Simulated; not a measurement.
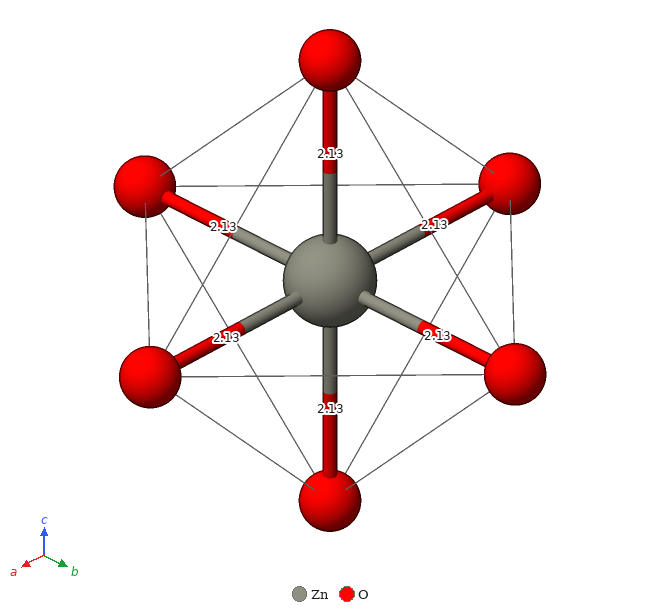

Coordination of Zn in ZnO (Fm-3m); bond lengths in Å. The shape measure S (0 to 100) is the computed least-squares distance from an ideal polyhedron; S = 0 means ideal. Source: coordinates from a relaxation with the program, DFT r2SCAN, scalar-relativistic, plane waves, PAW.

Name the coordination polyhedron and say how regular it is.

Answer. ZnO6: an essentially ideal octahedron (coordination number 6, S = 0.00; next best trigonal prism, S = 16.7).

Does the central atom sit at the centroid of its ligands?

Answer. Yes, to within 0.01 Å; the site symmetry is m-3m.

Time and hardware: the r2SCAN cell relaxation behind this (2 atoms in its input) needed 4.5 s of wall time on one thread of AMD EPYC 9R45 (Zen 5). The host was shared, so the time is rough. The program was a development build.
